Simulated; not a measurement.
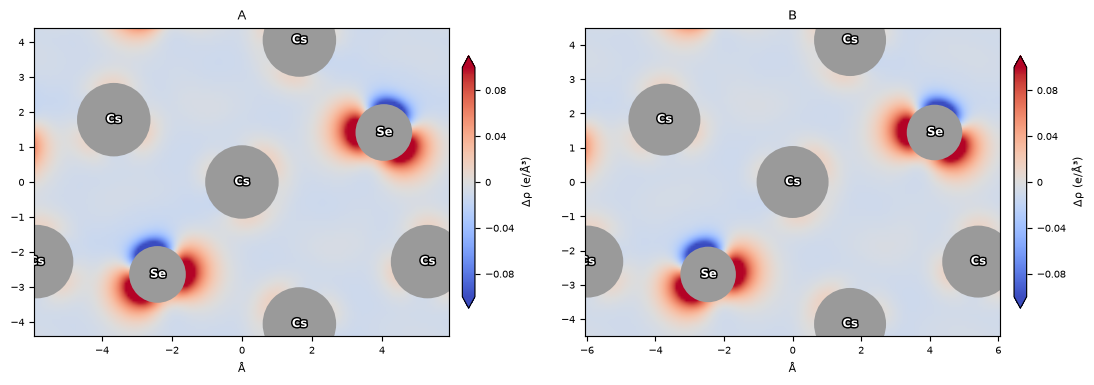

Cs2Se3: deformation density on the (100) plane of the conventional cell at two volumes, with the same fractional coordinates and one colour scale. Grey discs cover the cores. Panel A has 94 % of the volume of panel B.

Space group Cmc2_1.

These are results of DFT r2SCAN, scalar-relativistic, plane waves, PAW, not measurements.

What changes between the database cell and the scaled one?

From B to A, Cs–Se goes from 3.55 to 3.47 Å, and Δρ at its midpoint stays at about zero.
- The pressure is 0.8 GPa in B and 2.8 GPa in A.
- Bader charges in B: Cs +0.78 and Se −0.69 to −0.18 e; in A: Cs +0.77 and Se −0.69 to −0.17 e.
- The rearranged charge is 0.24 e an atom in B and 0.23 e in A.
- The scaled cell isn't relaxed: forces reach 1.0 eV/Å.

Timing: of two timed runs behind this (inputs of 10 atoms), the shorter took 93 s of wall time and the longer 94 s, on 2 threads of Arm Neoverse V2. The hosts were shared with other jobs. The program was a development build.
